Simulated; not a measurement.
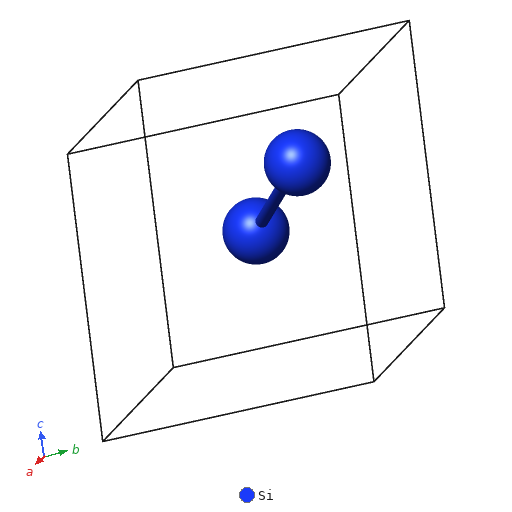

System: Si, space group Fd-3m (No. 227). The picture shows the cell.

The given structure:
```
CELL_PARAMETERS angstrom
0.00000 2.71547 2.71547
2.71547 0.00000 2.71547
2.71547 2.71547 0.00000
ATOMIC_POSITIONS crystal
Si 0.50000 0.50000 0.50000
Si 0.75000 0.75000 0.75000
```

Computed with an electronic-structure code: deformation of a crystal at fixed volume, lengths along the axis scaled against those across it, fractional coordinates fixed, by plane-wave density functional theory with PAW datasets, free energies less that of the undisturbed cell; scalar-relativistic. Level: r2SCAN, no spin polarisation.

- wave cutoff: 500 eV
- k mesh: 10×10×10
- occupations: Gaussian
- smearing width: 0.05 eV
- k shift: (0, 0, 0) (mesh steps)
- start: as given
- path: tetragonal
- axis direction: (0, 0, 1) (Cartesian unit vector)

Describe the result: the energy change against relative axial ratio. The relative axial ratio takes the values 0.650, 0.707, 0.780, 0.850, 0.920, 0.960, 1.000, 1.050, 1.100, 1.200, 1.300, 1.414, 1.500.

The energy change is 427 meV/atom at relative axial ratio 0.650 and 745 meV/atom at 1.500; the lowest computed point is at relative axial ratio 1.000 (0 meV/atom).

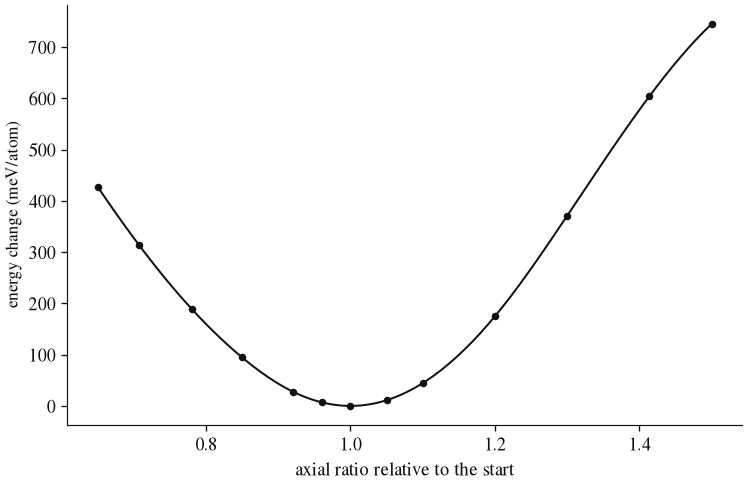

Caveats: gap closes along the scan on a mesh chosen for the insulator; reference crystal is not relaxed.

Cost: 13 of the runs behind this (r2SCAN single point; inputs of 2 atoms) took 1.3 to 2.9 s of wall time each (median 2.5 s), on one thread of Intel Xeon 6975P-C (Granite Rapids). Launch command: `dft run input.yaml --threads 1 --pin off --max-ram 2560MiB --backend cpu --events-out ev --progress --plain --runs-dir out`. The hosts were shared with other jobs. The program was a development build.
